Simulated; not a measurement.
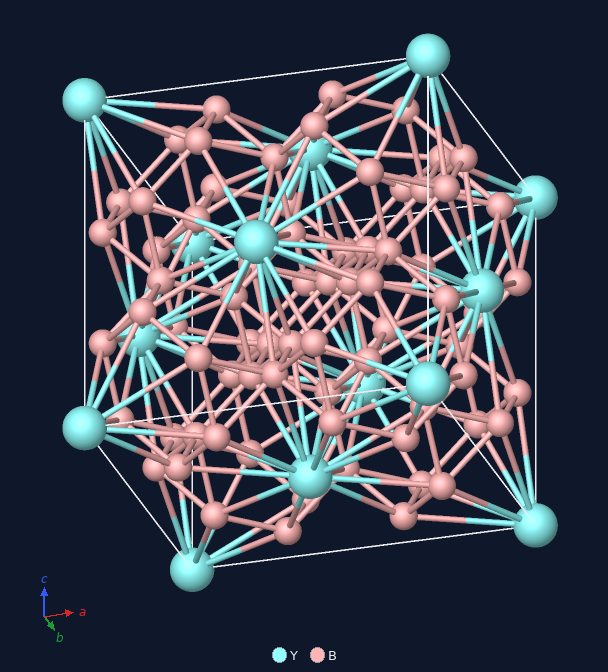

Ball-and-stick representation of a periodic structure, projected from a general direction. One conventional unit cell is framed, with atoms on its boundary repeated.

Bonds shown: B–B up to 1.95 Å, B–Y up to 3.51 Å (cut-off distances).

The composition is YB$_{12}$.

Question: What surrounds each B atom?

Answer: Each B has five B and two Y.

Question: How do the bonded atoms link up through the crystal?

Answer: The bonds build a three-dimensional framework.

Origin of the cell: a structure as deposited in the Crystallography Open Database. Earlier steps of the study may have refined or changed the cell and positions. It went into a calculation with the program.

Time and hardware: the run behind this (13 atoms in its input) needed 12 s on one thread (processor not recorded). The program was a development build.
